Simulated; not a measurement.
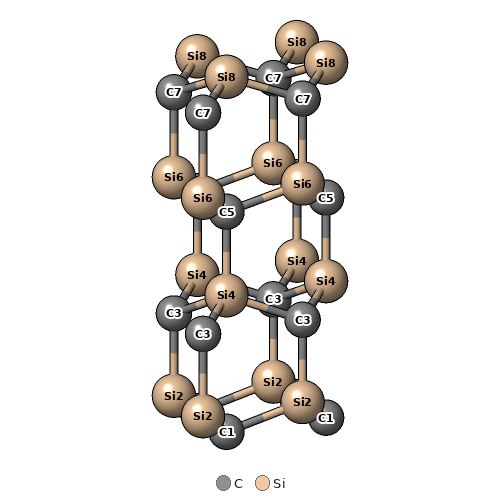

The system is C on a SiC(001) slab cut from the P6_3mc phase, its upper half relaxed before the scan (8 atoms of substrate and one adsorbate in a 1 × 1 cell); the picture shows it without the atoms that are moved over the map. C is moved along a line over the surface and along the normal, above a rigid substrate. Coordinates scanned: (1) position of C9 along the long diagonal of the hexagonal surface cell, from above Si8; (2) height of C9 above the plane of Si8. The grid has 9 × 8 points. At 16 points there is no value (left out of the scan, as a rule where atoms come close). Points are written as (first, second). Energies are in eV, from the lowest grid point. Energies and slopes of some neighbouring points disagree (a jump in structure or state, or too coarse a mesh). The calculation used DFT PBE, scalar-relativistic, plane waves, PAW. Settings: cutoff 420 eV, k-mesh 9×9×1, gaussian smearing 0.05 eV, spin-polarised.

Range: position of C9 along the long diagonal of the hexagonal surface cell from 0.00 to 4.76 Å; height of C9 above the plane of Si8 from 0.11 to 3.63 Å.

> What landscape does the calculation give?

The lowest grid point is at (2.38 Å, 1.07 Å) [nearest 1 C at 1.74 Å]. Some other grid points that lie below all their computed neighbours, which need not make them true minima: (0.00 Å, 2.03 Å) [nearest 1 Si at 2.03 Å] (0.54 eV higher). The highest grid point, (1.79 Å, 0.59 Å) [nearest 1 C at 1.16 Å], lies 3.60 eV above the lowest.

```csv
"second ↓, first →",0.00,0.60,1.19,1.79,2.38,2.98,3.57,4.17,4.76
3.63,3.16,3.18,3.21,3.23,3.22,3.21,3.22,3.20,3.18
2.93,2.31,2.40,2.61,2.73,2.68,2.64,2.67,2.59,2.38
2.43,1.30,1.47,1.89,2.13,2.03,1.96,2.01,1.85,1.45
2.03,0.54,0.73,1.32,1.67,1.50,1.40,1.44,1.22,0.72
1.55,2.20,1.19,0.60,0.93,0.79,0.83,0.91,0.77,1.26
1.07,–,–,0.89,0.23,0.00,0.21,0.85,1.72,–
0.59,–,–,–,3.60,1.30,0.80,1.54,–,–
0.11,–,–,–,–,–,–,3.26,–,–
```

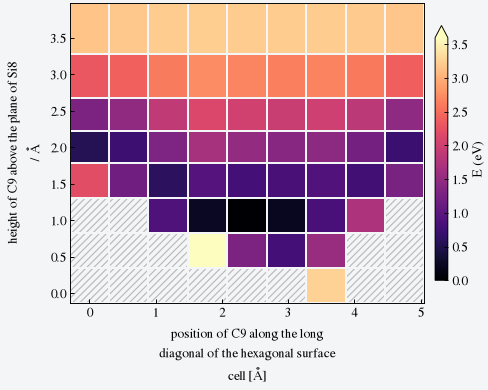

In the figure: one coloured cell a grid point, one colour for all values above the top of the scale, hatched blanks where no value was computed.

Time for the 56 points that were run: 47 min on 1 thread of Intel(R) Xeon(R) Platinum 8488C (Sapphire Rapids) (shared host).

PAW datasets: the set soft_1.
